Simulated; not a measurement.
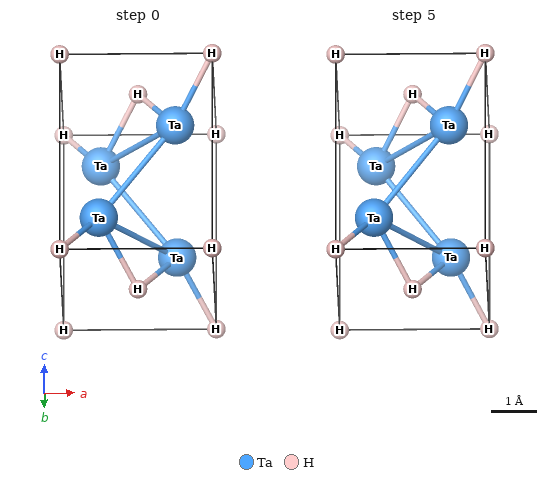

The structure of solid Ta2H (set up in C222) before (left) and after (right) a relaxation, at one scale.

Style: ball-and-stick. Shown: the conventional cell (2 times the calculation's cell), from a free direction. Lengths and directions refer to the drawn axes.

Theory: DFT PBEsol, scalar-relativistic, plane waves, PAW. Settings: plane-wave cutoff 420 eV; k-point mesh 16 × 16 × 10; occupations gaussian; smearing width 0.1 eV; no spin polarisation; cell and atoms relaxed; force threshold 0.005 eV/Å; at most 80 steps.

> Describe what moved and what it gained.

Over 3 accepted moves (5 points after the start) the energy falls by 14.7 meV per cell of the calculation. The largest force component goes from 0.017 to 0.00042 eV/Å. Pressure: −4.27 GPa at the start and −0.01 GPa at the end. The line search rejected the trial step at point 1 of the run, counted from 0. The SCF was repeated once at an unchanged geometry on a basis and grid sized afresh for the cell, which shifted the energy by 0.5 meV per cell of the calculation at most. No atom moves by more than 0.005 Å relative to the cell. The drawn cell changes as follows: a 3.441 → 3.375 Å (−1.9 %), b 4.743 → 4.731 Å (−0.2 %), c 4.759 → 4.758 Å (0.0 %); the volume changes by −2.2 %. Near-neighbour distances that change, for instance: Ta–Ta 3.441 → 3.375 Å, Ta–Ta 2.930 → 2.906 Å, Ta–Ta 3.050 → 3.029 Å, Ta–Ta 2.825 → 2.807 Å. The space group stays C222 (No. 21). The run took of the order of 2.5 core-minutes on a shared host.
